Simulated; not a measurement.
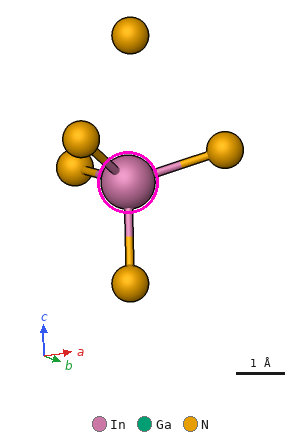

Perfect InGa2N3. Style: ball-and-stick. Shown: the atoms within 3.3 Å of one point, from a free direction.

Method: DFT PBE, scalar-relativistic, plane waves, PAW. Settings: plane-wave cutoff 420 eV; k-point mesh 2 × 2 × 2; occupations gaussian; smearing width 0.01 eV; mesh shifted by (0.5, 0.5, 0.5); no spin polarisation. The cell is small and the k-mesh coarse, so the numbers are rough. The axes drawn are those of the host's conventional cell.

An indium atom is replaced by nitrogen at the ringed place, in charge state 0. The supercell has 48 sites, and the atoms are relaxed at the host's cell.

Question: Predict the relaxed surroundings of the defect.

Answer: In the host the In atom has 4 N at 2.18 to 2.19 Å; the N atom ends with 1 N at 1.15 Å. Of the host's atoms, a nitrogen atom moves furthest from its site, by 0.45 Å. The N atom itself moves about 0.59 Å from where it was put, the exact value depending on how a shift of the host is counted. Relaxing the atoms from the host's sites lowers the energy by 2.72 eV. At a tolerance of 0.02 Å the relaxed supercell has space group Pm.

The relaxed defect, seen from the same direction:

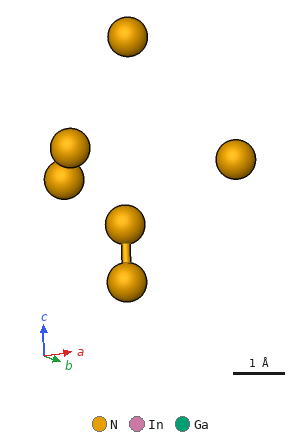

Wall times with 48 atoms in the input, where recorded: PBE single point, 23 s; PBE relaxation, 4.5 min. They ran on 4 threads of Arm Neoverse V2. Launch command: `dft run input.yaml --threads 4 --pin off --max-ram 10240MiB --backend cpu --events-out ev --progress --plain --runs-dir out`. The times give a sense of scale, and aren't a controlled comparison. The machines were shared with other jobs. The program was a development build.
